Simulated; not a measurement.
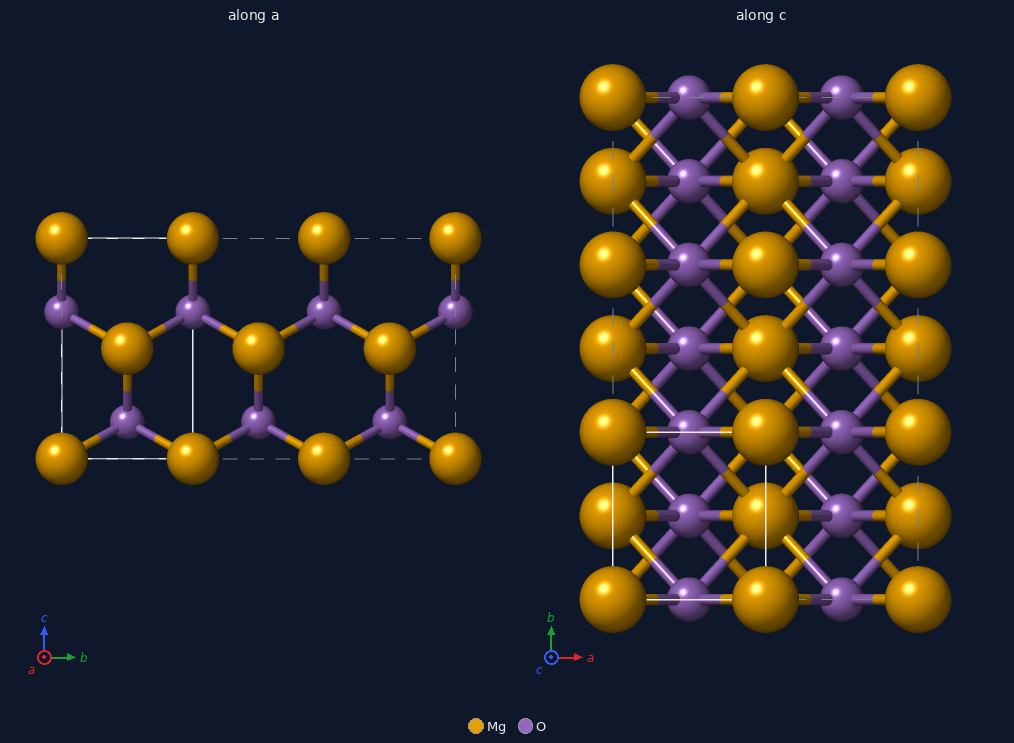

View along the a axis and along the c axis, drawn as a ball-and-stick model. The solid frame is a single conventional unit cell within a 2×3×1 block.

MgO, space group Amm2 (No. 38), a = 2.68 Å, b = 2.94 Å, c = 4.94 Å, α = 90.00°, β = 90.00°, γ = 90.00°.

Computational set-up: DFT PBE, scalar-relativistic, plane waves, PAW, plane waves to 420 eV, k-points about 0.29 Å⁻¹ apart, Gaussian smearing of 0.05 eV, no spin polarisation.

**What is the electronic character?**

An insulator at this level, with a gap of 3.20 eV on the k-mesh (the true edges may lie between mesh points, so the gap can be somewhat smaller).

**How far is the cell from zero pressure?**

The computed pressure is 4.2 GPa (compressed: it would expand). The stress isn't hydrostatic: its largest component is 10.3 GPa in size.

The cell started as a structure listed in the Materials Project. The cell was then strained or its atoms displaced on purpose. It was the input of a calculation with the program.

At this level of theory the cell isn't at rest (compressed, at 4 GPa), so its distances can differ from those at equilibrium, the more so the softer the solid.

Timing: the PBE single point behind this (2 atoms in its input) needed 3 s (wall time) on one thread of Intel Xeon 6975P-C (Granite Rapids), with a peak memory of 0.39 GiB. The command was `dft run input.yaml --threads 1 --pin off --max-ram 2560MiB --backend cpu --events-out ev --progress --plain --runs-dir out`. The host was shared with other jobs. The program was a development build.
